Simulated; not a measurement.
Take the following structure.

```yaml
crystal:
  lattice:
    - [5.12407, 0.00000, 0.00000]
    - [-2.56203, 4.43757, 0.00000]
    - [0.00000, 0.00000, 13.55529]
  atoms:
    - { symbol: Li, position: [0.33333, 0.66667, 0.41667] }
    - { symbol: Li, position: [0.00000, 0.00000, 0.25000] }
    - { symbol: Nb, position: [0.00000, 0.00000, 0.50000] }
    - { symbol: Nb, position: [0.66667, 0.33333, 0.33333] }
    - { symbol: O, position: [0.37543, 0.00000, 0.25000] }
    - { symbol: O, position: [0.00000, 0.37543, 0.25000] }
    - { symbol: O, position: [0.62457, 0.62457, 0.25000] }
    - { symbol: O, position: [0.95790, 0.66667, 0.41667] }
    - { symbol: O, position: [0.33333, 0.29123, 0.41667] }
    - { symbol: O, position: [0.70877, 0.04210, 0.41667] }
    - { symbol: Li, position: [0.00000, 0.00000, 0.75000] }
    - { symbol: Li, position: [0.66667, 0.33333, 0.58333] }
    - { symbol: Nb, position: [0.66667, 0.33333, 0.83333] }
    - { symbol: Nb, position: [0.33333, 0.66667, 0.66667] }
    - { symbol: O, position: [0.04210, 0.33333, 0.58333] }
    - { symbol: O, position: [0.66667, 0.70877, 0.58333] }
    - { symbol: O, position: [0.29123, 0.95790, 0.58333] }
    - { symbol: O, position: [0.62457, 0.00000, 0.75000] }
    - { symbol: O, position: [0.00000, 0.62457, 0.75000] }
    - { symbol: O, position: [0.37543, 0.37543, 0.75000] }
    - { symbol: Li, position: [0.66667, 0.33333, 0.08333] }
    - { symbol: Li, position: [0.33333, 0.66667, 0.91667] }
    - { symbol: Nb, position: [0.33333, 0.66667, 0.16667] }
    - { symbol: Nb, position: [0.00000, 0.00000, 0.00000] }
    - { symbol: O, position: [0.70877, 0.66667, 0.91667] }
    - { symbol: O, position: [0.33333, 0.04210, 0.91667] }
    - { symbol: O, position: [0.95790, 0.29123, 0.91667] }
    - { symbol: O, position: [0.29123, 0.33333, 0.08333] }
    - { symbol: O, position: [0.66667, 0.95790, 0.08333] }
    - { symbol: O, position: [0.04210, 0.70877, 0.08333] }
```

### What does this file describe?

The stoichiometry is LiNbO3. The symmetry is that of R-3c (No. 167), on a rhombohedral (trigonal R) lattice. In the cell are 6 Li, 6 Nb, 18 O, which makes 6 formula units. The polyhedra are NbO6 octahedra; they share corners. The Li atoms are each bonded to three O in a trigonal planar arrangement at 1.92 Å. The Nb atoms are each bonded to six O in an octahedral arrangement at 1.97 Å. O is coordinated by two Nb and one Li (1.97 Å to Nb, 1.92 Å to Li). The bonds build a three-dimensional framework.

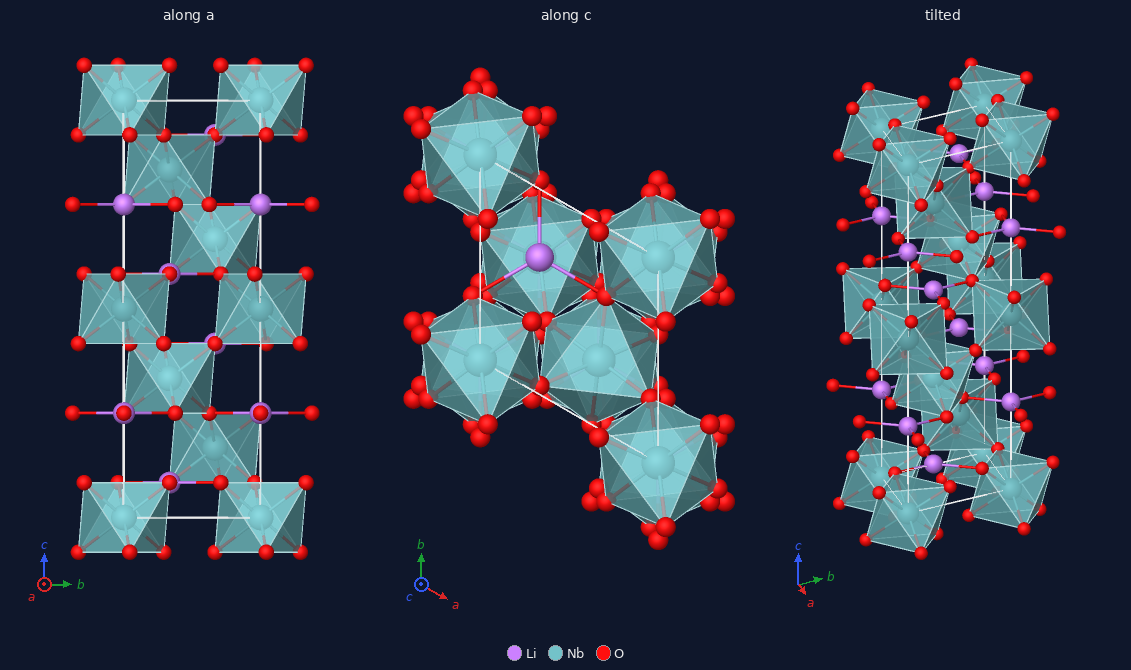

View along the a axis, along the c axis and slightly off an axis, drawn as a polyhedral model. The edges of the conventional unit cell are marked. A few atoms beyond the faces are included. Colours: lithium purple, niobium teal, oxygen red.

The structure was taken from a measured structure from the Crystallography Open Database. Earlier steps of the study, as a rule a relaxation of our own, may have changed the cell and positions, so they can lie some per cent off the listed ones. An electronic-structure calculation with the program was run on it.

Run time: a run of the LDA phonon calculation behind this took 70 s of wall time on 2 threads of virtual AMD Turin (Zen 5), with a peak memory of 0.71 GiB. The command was `dft run input.yaml --threads 2 --pin off --max-ram 5120MiB --backend cpu --events-out ev --progress --plain --runs-dir out`. The host was shared, and the program was a development build.
